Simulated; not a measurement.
Geometry relaxation of Nb

The run: geometry relaxation of Nb (Fm-3m, 1 atom in the cell). Method and program: DFT r2SCAN, scalar-relativistic, plane waves, PAW, no spin polarisation.

The structure derives from an entry of the Crystallography Open Database. Figures and captions count atoms from 1; the log counts them from 0 in places.

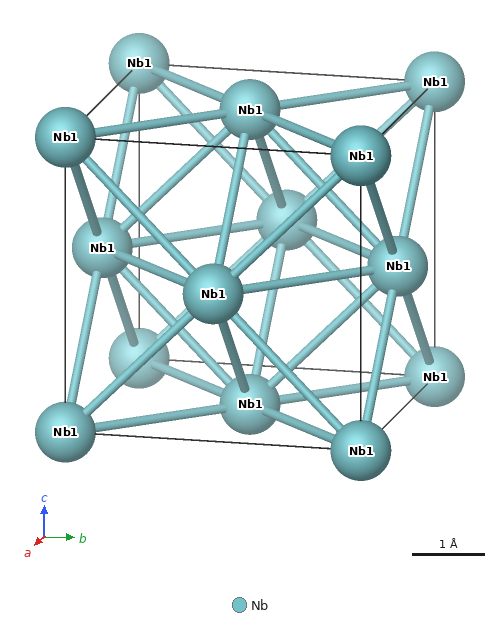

Figure 1. The structure as given in the input (ball-and-stick view of the cell 4 times as large as that of the calculation, set on its symmetry axes, seen slightly off an axis; atoms are numbered from 1 in the order of the input). An atom can appear more than once, as a periodic image. Near neighbours in the periodic cell (some may lie outside the picture): Nb has 12 Nb at 2.99 Å.

Results in brief:

```csv
quantity,value
outcome,converged
space group (tolerance 0.01 Å),Fm-3m (225)
electrons treated,13
free energy,−4563.3021 eV
Fermi energy,17.381 eV
gap on the k-point mesh,none (metallic)
pressure,0.00 GPa
final volume,18.69 Å³
largest force (length of the vector) at the end,under 0.001 eV/Å
final cell,"a = 2.979 Å, b = 2.979 Å, c = 2.979 Å, α = 60.00°, β = 60.00°, γ = 60.00°"
hardware,"1 thread of Arm Neoverse V1, 24 GiB of memory available, shared host"
wall time,30 s
peak memory,0.4 GiB
```

Input file:
```yaml
crystal:
  lattice:
    - [0.0, 2.115, 2.115]
    - [2.115, 0.0, 2.115]
    - [2.115, 2.115, 0.0]
  atoms:
    - { symbol: Nb, position: [0.0, 0.0, 0.0] }
basis:
  ecutwfc: 500
kpoints:
  mp_grid: { grid: [18, 18, 18] }
hamiltonian:
  xc: r2scan
scf:
  occupations: { method: gaussian, width: 0.1 }
output:
  forces: true
  stress: true
  eigenvalues: true
  write_density: true
  write_potential: true
  elf: true
  volumetric_format: npy
relax:
  adjacent_minimum: "off"
  f_tol: 0.005
  max_steps: 80
  cell: { stress_tol: 0.05 }
```

Launch command:
```bash
dft run input.yaml --threads 1 --pin off --max-ram 2560MiB --backend cpu --events-out ev --progress --plain --runs-dir out
```

What the program printed:
```
Engine: dft, aarch64-unknown-linux-gnu
Pseudopotentials: kind: paw
Pseudopotential: Nb, paw, valence charge 13, recommended cutoff 500 eV (meta_gga), Nb.paw
Functional definition: r2SCAN
  parameter k0 = 0.174
  parameter k1 = 0.065
  parameter a1 = 4.9479
  exchange = r2scan_x(k0 = k0, k1 = k1, a1 = a1)
  correlation = r2scan_c
Crystal: 1 atoms, lattice volume = 18.922 Å³
Basis set: ecut = 500 eV, 531 PW (Γ), exchange–correlation on 96×96×96 points (64 copies of the dense FFT grid, shifted against one another)
Bands: 11, of which v1, the nominal top of the filled ones, is band 7 counted from 1 (6 counted from 0)
Symmetry: 48 space group operations
Space group: Fm-3m (ITA 225), of the structure as read, at distance tolerance 2.7e-5 Å
k-points: 195 of 5832
Non-local potential: Nb, projectors of the file, l = 0: 3, l = 1: 2, l = 2: 2, l = 3: 1
PAW form: soft (Blöchl's): semilocal exchange-correlation on the pseudo side does not see the compensation charge
PAW frozen core: Nb, regenerated for the run's functional (the file was generated under x = pbe(κ = 0.804, μ = 0.2195149727645171), c = pbe(β = 0.06672455060314922))
PAW one-centre angular grid: Nb, 590 points (default); XC on 160 Gauss nodes
Initial density: superposition of atomic densities (neutral atoms: chi_scale 0, normalization atom), corrected by the library's trained network
Initial wavefunctions: pseudopotential atomic-orbital guess
Functional: x = r2scan, c = r2scan; τ floored in thin density (d = 2e-4 eV/Å³)
SCF iter   1: F=—  HF=-4563.300995 eV  |F-HF|=—  |Δ(HF+E_count)|=         —  Δρ=9.05e-3  dr2=1.22e-2  dr2_τ=1.16e-2  ethr=1.77e-3  ⟨swp⟩=5.0  Hψ=13057  notcnv=0
preconditioner: auto → none  [metal: Δε(μ)=0.011 eV  Ē_g=7.475 eV  σ=0.100 eV  W_gap=0.06  n_scr=0 (ndim 8)  ℏωp=19.1 eV  f_vac=0.000  D(μ)=1.22/eV (n_scr^D=14)]
SCF iter   2: F=—  HF=-4563.300107 eV  |F-HF|=—  |Δ(HF+E_count)|=   8.87e-4  Δρ=3.31e-3  dr2=5.84e-4  dr2_τ=5.56e-4  ethr=9.40e-5  ⟨swp⟩=3.0  Hψ=5249  notcnv=0  defer=1
SCF iter   3: F=—  HF=-4563.300551 eV  |F-HF|=—  |Δ(HF+E_count)|=   4.44e-4  Δρ=1.35e-3  dr2=9.00e-5  dr2_τ=2.17e-5  ethr=4.50e-6  ⟨swp⟩=2.0  Hψ=2819  notcnv=0  defer=1
SCF iter   4: F=—  HF=-4563.300660 eV  |F-HF|=—  |Δ(HF+E_count)|=   1.08e-4  Δρ=6.04e-5  dr2=2.96e-7  dr2_τ=4.31e-8  ethr=6.92e-7  ⟨swp⟩=3.0  Hψ=3269  notcnv=0  defer=1
iter 5 did not close the SCF: its close was put off for the readings that it lacked (scf_convergence_deferred on its scf_iter line)
SCF iter   5: F=-4563.300660 eV  HF=-4563.300660 eV  |F-HF|=3.86e-10  |Δ(HF+E_count)|=   2.79e-7  Δρ=6.67e-6  dr2=2.71e-9  dr2_τ=5.01e-9  ethr=2.28e-9  ⟨swp⟩=2.0  Hψ=3249  notcnv=0  defer=1
SCF iter   6: F=-4563.300660 eV  HF=-4563.300660 eV  |F-HF|=4.27e-11  |Δ(HF+E_count)|=  9.95e-10  Δρ=1.00e-6  dr2=6.00e-11  dr2_τ=2.23e-11  ethr=2.09e-11  ⟨swp⟩=5.1  Hψ=10535  notcnv=0
SCF 1 converged in 6 iterations: F = -4563.300660 eV  dr2 = 6.00e-11
  greatest PAW one-centre occupation: 1.000 electrons in one spin orbital (limit 2), on the Nb atom at site 0 (counted from 0), in its partial waves of l = 0
relax step   1: F+E_penalty+E_count = -4563.30065987 eV  Δ(F+E_penalty+E_count) = +0.000e0 eV  max|allowed force component| = 0.000e0 eV/Å  Δτ_max = 0.0000 Å  P = -2.022 GPa  Ω = 18.922 Å³  (6 SCF iters, dr2 threshold 1.00e-7 eV, accepted)
Crystal: 1 atoms, lattice volume = 18.186 Å³
Basis set: ecut = 500 eV, 459 PW (Γ), exchange–correlation on 96×96×96 points (64 copies of the dense FFT grid, shifted against one another)
Initial density: handed on by an earlier stage of this run
Initial wavefunctions: those handed on with the density
iter 1 solved again at ethr=4.57e-7 eV; its pass at ethr=3.10e-3 eV (dr2=5.94e-5 eV) is discarded
SCF iter   1: F=—  HF=-4563.261085 eV  |F-HF|=—  |Δ(HF+E_count)|=         —  Δρ=9.51e-4  dr2=7.76e-5  dr2_τ=2.13e-2  ethr=4.57e-7  ⟨swp⟩=2.4  Hψ=17070  notcnv=0
preconditioner: auto → none  [metal: Δε(μ)=0.010 eV  Ē_g=7.760 eV  σ=0.100 eV  W_gap=0.06  n_scr=0 (ndim 8)  ℏωp=19.5 eV  f_vac=0.000  D(μ)=1.20/eV (n_scr^D=14)]
SCF iter   2: F=—  HF=-4563.294857 eV  |F-HF|=—  |Δ(HF+E_count)|=   3.38e-2  Δρ=1.08e-3  dr2=8.77e-5  dr2_τ=1.48e-5  ethr=4.57e-7  ⟨swp⟩=3.4  Hψ=5068  notcnv=0
SCF iter   3: F=—  HF=-4563.295006 eV  |F-HF|=—  |Δ(HF+E_count)|=   1.49e-4  Δρ=4.97e-4  dr2=1.86e-5  dr2_τ=3.09e-6  ethr=4.57e-7  ⟨swp⟩=3.0  Hψ=3460  notcnv=0
SCF iter   4: F=—  HF=-4563.295034 eV  |F-HF|=—  |Δ(HF+E_count)|=   2.80e-5  Δρ=1.09e-4  dr2=8.82e-7  dr2_τ=1.84e-7  ethr=1.43e-7  ⟨swp⟩=3.0  Hψ=3463  notcnv=0
SCF iter   5: F=—  HF=-4563.295035 eV  |F-HF|=—  |Δ(HF+E_count)|=   1.22e-6  Δρ=5.00e-5  dr2=1.95e-7  dr2_τ=3.47e-8  ethr=6.79e-9  ⟨swp⟩=2.8  Hψ=3442  notcnv=0
SCF iter   6: F=-4563.295035 eV  HF=-4563.295035 eV  |F-HF|=3.23e-8  |Δ(HF+E_count)|=   3.29e-7  Δρ=1.58e-5  dr2=1.89e-8  dr2_τ=3.52e-9  ethr=7.69e-10  ⟨swp⟩=8.3  Hψ=13324  notcnv=0
SCF 2 converged in 6 iterations: F = -4563.295035 eV  dr2 = 1.89e-8
relax step   2: F+E_penalty+E_count = -4563.29503522 eV  Δ(F+E_penalty+E_count) = +5.625e-3 eV  max|allowed force component| = 0.000e0 eV/Å  Δτ_max = 0.0000 Å  P = +4.874 GPa  Ω = 18.186 Å³  energy of the carried Pulay correction = +4.534e-4 eV  (6 SCF iters, dr2 threshold 1.00e-7 eV, rejected (line search))
Crystal: 1 atoms, lattice volume = 18.700 Å³
iter 1 solved again at ethr=1.58e-7 eV; its pass at ethr=3.10e-3 eV (dr2=2.05e-5 eV) is discarded
SCF iter   1: F=—  HF=-4563.283859 eV  |F-HF|=—  |Δ(HF+E_count)|=         —  Δρ=5.47e-4  dr2=1.93e-5  dr2_τ=1.08e-2  ethr=1.58e-7  ⟨swp⟩=2.4  Hψ=17195  notcnv=0
preconditioner: auto → none  [metal: Δε(μ)=0.004 eV  Ē_g=7.513 eV  σ=0.100 eV  W_gap=0.02  n_scr=0 (ndim 8)  ℏωp=19.2 eV  f_vac=0.000  D(μ)=1.22/eV (n_scr^D=14)]
SCF iter   2: F=—  HF=-4563.302179 eV  |F-HF|=—  |Δ(HF+E_count)|=   1.83e-2  Δρ=8.16e-4  dr2=5.38e-5  dr2_τ=7.02e-6  ethr=1.48e-7  ⟨swp⟩=3.9  Hψ=5096  notcnv=0
SCF iter   3: F=—  HF=-4563.302244 eV  |F-HF|=—  |Δ(HF+E_count)|=   6.54e-5  Δρ=2.86e-4  dr2=7.11e-6  dr2_τ=1.49e-6  ethr=1.48e-7  ⟨swp⟩=2.0  Hψ=3404  notcnv=0
SCF iter   4: F=—  HF=-4563.302252 eV  |F-HF|=—  |Δ(HF+E_count)|=   7.53e-6  Δρ=1.90e-4  dr2=3.63e-6  dr2_τ=8.26e-7  ethr=5.47e-8  ⟨swp⟩=2.1  Hψ=3132  notcnv=0
SCF iter   5: F=—  HF=-4563.302253 eV  |F-HF|=—  |Δ(HF+E_count)|=   1.20e-6  Δρ=6.52e-5  dr2=3.30e-7  dr2_τ=5.19e-8  ethr=2.79e-8  ⟨swp⟩=2.9  Hψ=3328  notcnv=0
SCF iter   6: F=—  HF=-4563.302254 eV  |F-HF|=—  |Δ(HF+E_count)|=   8.53e-7  Δρ=2.65e-5  dr2=5.64e-8  dr2_τ=8.09e-9  ethr=2.53e-9  ⟨swp⟩=2.6  Hψ=3178  notcnv=0
SCF iter   7: F=—  HF=-4563.302254 eV  |F-HF|=—  |Δ(HF+E_count)|=   5.93e-8  Δρ=1.13e-5  dr2=1.03e-8  dr2_τ=1.48e-9  ethr=4.34e-10  ⟨swp⟩=2.6  Hψ=3203  notcnv=0
SCF iter   8: F=—  HF=-4563.302254 eV  |F-HF|=—  |Δ(HF+E_count)|=   1.28e-8  Δρ=1.93e-6  dr2=2.99e-10  dr2_τ=4.25e-11  ethr=7.90e-11  ⟨swp⟩=3.0  Hψ=3429  notcnv=0
SCF iter   9: F=-4563.302254 eV  HF=-4563.302254 eV  |F-HF|=1.82e-12  |Δ(HF+E_count)|=  3.76e-10  Δρ=1.73e-7  dr2=2.40e-12  dr2_τ=3.17e-13  ethr=1.00e-12  ⟨swp⟩=3.9  Hψ=9336  notcnv=0
SCF 3 converged in 9 iterations: F = -4563.302254 eV  dr2 = 2.40e-12
relax step   3: F+E_penalty+E_count = -4563.30225370 eV  Δ(F+E_penalty+E_count) = -1.594e-3 eV  max|allowed force component| = 0.000e0 eV/Å  Δτ_max = 0.0000 Å  P = -0.070 GPa  Ω = 18.700 Å³  energy of the carried Pulay correction = +1.348e-4 eV  (9 SCF iters, accepted)
Crystal: 1 atoms, lattice volume = 18.692 Å³
iter 1 solved again at ethr=1.65e-11 eV; its pass at ethr=3.10e-3 eV (dr2=2.14e-9 eV) is discarded
SCF iter   1: F=—  HF=-4563.302256 eV  |F-HF|=—  |Δ(HF+E_count)|=         —  Δρ=8.47e-6  dr2=4.97e-9  dr2_τ=2.26e-6  ethr=1.65e-11  ⟨swp⟩=3.1  Hψ=16621  notcnv=0
preconditioner: auto → none  [metal: Δε(μ)=0.015 eV  Ē_g=7.535 eV  σ=0.100 eV  W_gap=0.08  n_scr=0 (ndim 8)  ℏωp=19.2 eV  f_vac=0.000  D(μ)=1.22/eV (n_scr^D=14)]
SCF iter   2: F=-4563.302260 eV  HF=-4563.302260 eV  |F-HF|=1.58e-8  |Δ(HF+E_count)|=   3.82e-6  Δρ=1.17e-5  dr2=1.07e-8  dr2_τ=1.44e-9  ethr=1.65e-11  ⟨swp⟩=5.0  Hψ=11559  notcnv=0
SCF 4 converged in 2 iterations: F = -4563.302260 eV  dr2 = 1.07e-8
relax step   4: F+E_penalty+E_count = -4563.30226001 eV  Δ(F+E_penalty+E_count) = -6.313e-6 eV  max|allowed force component| = 0.000e0 eV/Å  Δτ_max = 0.0000 Å  P = +0.000 GPa  Ω = 18.692 Å³  energy of the carried Pulay correction = +1.395e-4 eV  (2 SCF iters, dr2 threshold 1.21e-8 eV, accepted)
Initial wavefunctions: pseudopotential atomic-orbital guess (no wavefunctions were taken with the density)
iter 1 solved again at ethr=8.38e-9 eV; its pass at ethr=3.10e-3 eV (dr2=1.09e-6 eV) is discarded
SCF iter   1: F=—  HF=-4563.302126 eV  |F-HF|=—  |Δ(HF+E_count)|=         —  Δρ=3.90e-5  dr2=4.05e-8  dr2_τ=3.97e-7  ethr=8.38e-9  ⟨swp⟩=3.6  Hψ=19712  notcnv=0
SCF iter   2: F=—  HF=-4563.302126 eV  |F-HF|=—  |Δ(HF+E_count)|=   5.95e-8  Δρ=1.93e-5  dr2=9.39e-9  dr2_τ=1.18e-8  ethr=3.11e-10  ⟨swp⟩=2.4  Hψ=3447  notcnv=0
SCF iter   3: F=—  HF=-4563.302126 eV  |F-HF|=—  |Δ(HF+E_count)|=   1.85e-8  Δρ=1.83e-6  dr2=2.82e-10  dr2_τ=1.28e-10  ethr=7.22e-11  ⟨swp⟩=2.0  Hψ=3204  notcnv=0
SCF iter   4: F=-4563.302126 eV  HF=-4563.302126 eV  |F-HF|=3.82e-11  |Δ(HF+E_count)|=  1.76e-10  Δρ=4.53e-7  dr2=8.69e-12  dr2_τ=3.99e-12  ethr=1.00e-12  ⟨swp⟩=4.0  Hψ=9809  notcnv=0
SCF 5 converged in 4 iterations: F = -4563.302126 eV  dr2 = 8.69e-12
relax step   5: F+E_penalty+E_count = -4563.30212626 eV  Δ(F+E_penalty+E_count) = +1.338e-4 eV  max|allowed force component| = 0.000e0 eV/Å  Δτ_max = 0.0000 Å  P = -0.004 GPa  Ω = 18.692 Å³  stress off target by 3.54e-3 GPa  SCF on the basis re-selected at this cell (its energy is not comparable with the rows above)  (4 SCF iters)
```

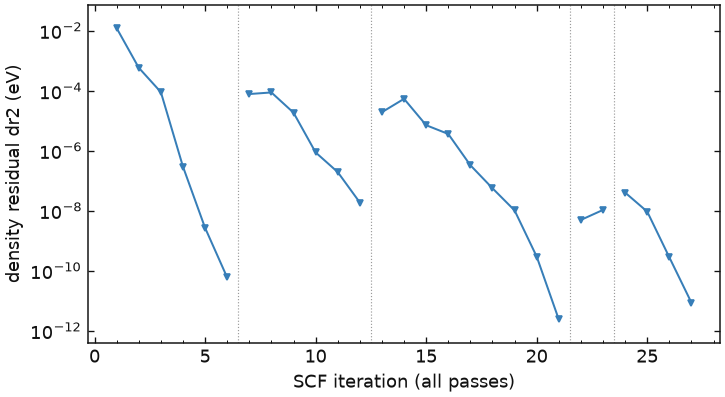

Figure 2. Convergence of the self-consistent field: density residual dr2 against the SCF iteration. The dotted lines part the SCF passes of the relaxation: geometry steps, rejected trials and re-solves on a re-selected basis. The 5 passes take 2 to 9 iterations each, 27 in all.

```
basis re-selected at this cell: Δ(F+E_penalty+E_count) = +1.338e-4 eV, ΔP = -0.004 GPa vs the last step (what re-selecting the basis moved, of the pressure what is left beyond the Pulay correction that the steps carried, after the strain that the cell walked since its last selection, with what the two solves' SCF thresholds leave and, on support functions, any second-order correction that the steps lacked; it is no measure of the basis error at this ecutwfc). This SCF's stress stands 3.54e-3 GPa from its target on what of the cell is left free (relax.cell.stress_tol is 5.00e-2 GPa) and its largest allowed force component is 0.00e0 eV/Å (relax.f_tol is 5.00e-3 eV/Å): within both
SCF converged after 4 iterations
Free energy (F): -4563.302126 eV
Harris-Foulkes:  -4563.302126 eV  (|F-HF|=3.82e-11)
Internal energy: -4563.296005 eV  (E = F + TS)
E sigma→0 (E₀):  -4563.299066 eV
Entropy (-TS):   -0.006121 eV (-6.121 meV/atom)
Fermi energy:    17.381056 eV
--- Per-component energies (eV) ---
  E_band       = -88.296978
  E_kinetic    = 393.075298
  E_local      = -712.175810  (includes V_loc(G=0)·N_el)
  E_nonlocal   = 119.065262
  E_hartree    = 220.538863
  E_xc         = -169.321789
  E_vxc        = -236.145610  (∫ρ·V_xc dr)
  E_paw        = -3090.068091  (= ΣΔE_a)
  E_vpaw       = -108.016422  (= ΣTr[D̂ρ^β])
  E_aug_tail   = 0.000004  (compensation charges beyond the density's cutoff)
  E_vtau       = 14.822581  (kinetic-family band-sum trace: ∫τ·v_τ [+ j·A + Jᵃ·Aᵃ] dr)
  E_ewald      = -1324.217311
  E_core_change = -0.192431  (= ΣΔE_core)
  E_smearing   = -0.006121  (= −TS)
  E_closure    = 0.000000  (closes the sum)
  Σ components = -4563.302126   (vs F -4563.302126, Δ=0.00e0)
--- Forces (eV/Å), atoms counted from 1 ---
  atom   1  Nb    -0.00000000    -0.00000000     0.00000000
  max |Σ_I F_I| component: 1.64e-32 eV/Å
--- Stress (GPa, compression-positive) ---
       -0.003540       0.000000      -0.000000
        0.000000      -0.003540       0.000000
       -0.000000       0.000000      -0.003540
  P = ⅓ Tr σ = -0.0035 GPa (-0.035 kbar)
--- Band table (eV; the first three rows and the last of 195) ---
  k-point 0: bands = ["-39.2425", "-13.8678", "-13.8678", "-13.8678", "10.7842", "17.5099", "17.5099", "17.5099", "20.3472", "20.3472", "29.5249"]
  k-point 1: bands = ["-39.2362", "-13.9092", "-13.8730", "-13.8730", "10.9058", "17.4092", "17.5660", "17.5660", "20.2953", "20.2953", "29.7729"]
  k-point 2: bands = ["-39.2177", "-14.0272", "-13.8874", "-13.8874", "11.2555", "17.1502", "17.7133", "17.7133", "20.1763", "20.1763", "30.4423"]
  k-point 194: bands = ["-38.9549", "-14.7653", "-14.6362", "-14.3409", "14.5221", "15.6816", "16.6485", "19.5713", "22.8383", "27.4499", "28.3242"]
--- Relaxed structure (4 steps of the walk, 3 accepted, 1 SCFs on fresh bases) ---
  F+E_penalty+E_count = -4563.30212626 eV   max|allowed force component| = 0.000e0 eV/Å   (the final SCF, on the basis selected at the relaxed cell)
  cell:  # Å, volume = 18.6925 Å³
    - [3.224415104284912e-35, 2.106422705238821, 2.106422705238821]
    - [2.106422705238821, 8.31978715774416e-35, 2.106422705238821]
    - [2.106422705238821, 2.106422705238821, -1.2738430082238976e-35]
  atoms:
    - { symbol: Nb, position: [0.0, 0.0, 0.0] }
```

Trajectory as extended XYZ (Å, eV, eV/Å), 5 frames, from step=1 to step=5:
```
1
Lattice="0.0000 2.1150 2.1150 2.1150 0.0000 2.1150 2.1150 2.1150 0.0000" Properties=species:S:1:pos:R:3:forces:R:3 step=1 energy=-4563.30066 pressure_GPa=-2.02
Nb    0.0000    0.0000    0.0000    0.0000   0.0000   0.0000
1
Lattice="0.0000 2.0872 2.0872 2.0872 0.0000 2.0872 2.0872 2.0872 0.0000" Properties=species:S:1:pos:R:3:forces:R:3 step=2 energy=-4563.29504 pressure_GPa=4.87 accepted=F
Nb    0.0000    0.0000    0.0000    0.0000   0.0000   0.0000
1
Lattice="0.0000 2.1067 2.1067 2.1067 0.0000 2.1067 2.1067 2.1067 0.0000" Properties=species:S:1:pos:R:3:forces:R:3 step=3 energy=-4563.30225 pressure_GPa=-0.07
Nb    0.0000    0.0000    0.0000    0.0000   0.0000   0.0000
1
Lattice="0.0000 2.1064 2.1064 2.1064 0.0000 2.1064 2.1064 2.1064 0.0000" Properties=species:S:1:pos:R:3:forces:R:3 step=4 energy=-4563.30226 pressure_GPa=0.00
Nb    0.0000    0.0000    0.0000    0.0000   0.0000   0.0000
1
Lattice="0.0000 2.1064 2.1064 2.1064 0.0000 2.1064 2.1064 2.1064 0.0000" Properties=species:S:1:pos:R:3:forces:R:3 step=5 energy=-4563.30213 pressure_GPa=-0.00
Nb    0.0000    0.0000    0.0000    0.0000   0.0000   0.0000
```

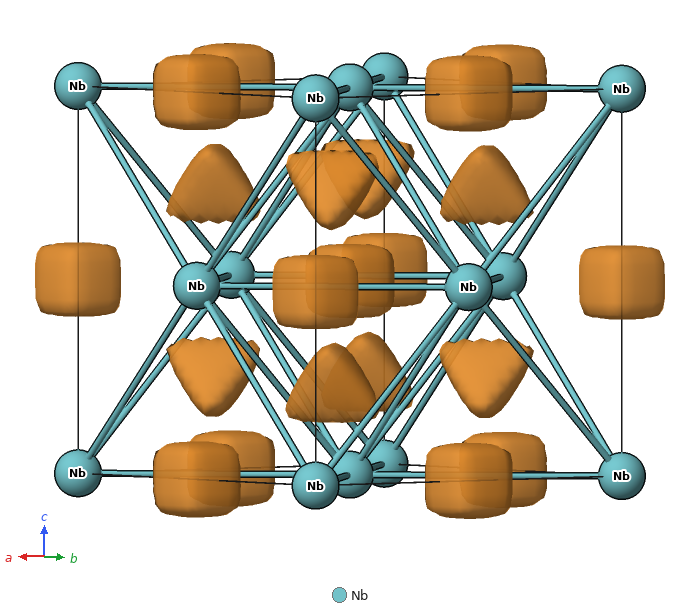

Figure 3. Isosurface of the ELF at 0.5 (orange), seen at an oblique angle. Core shells and regions of very low density are left out. Sticks mark near contacts. The outline is the cell set on symmetry axes. Values along some short contacts: Nb–Nb (2.98 Å): the ELF is about 0.25 at the midpoint (no shared electron pair). In a PAW calculation such maps are meaningful between the atoms, not at the nuclei.

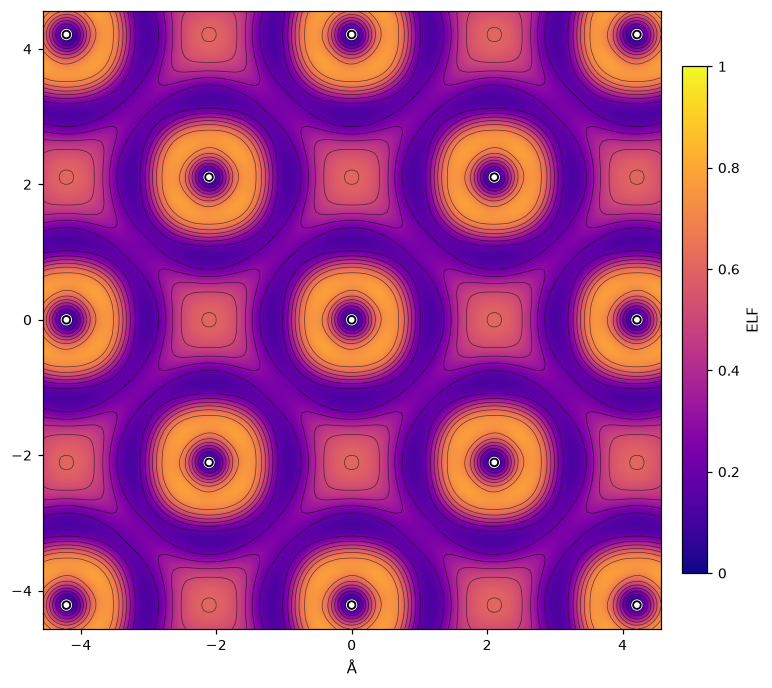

Figure 4. ELF on the (010) plane of the conventional cell. Circles mark the nuclei in the plane (Nb). Nb–Nb (2.98 Å): the ELF is about 0.25 at the midpoint; no localised pair between them. 5. The strong features right at Nb lie inside the PAW spheres (semicore, d or f shells) and say nothing about bonding.
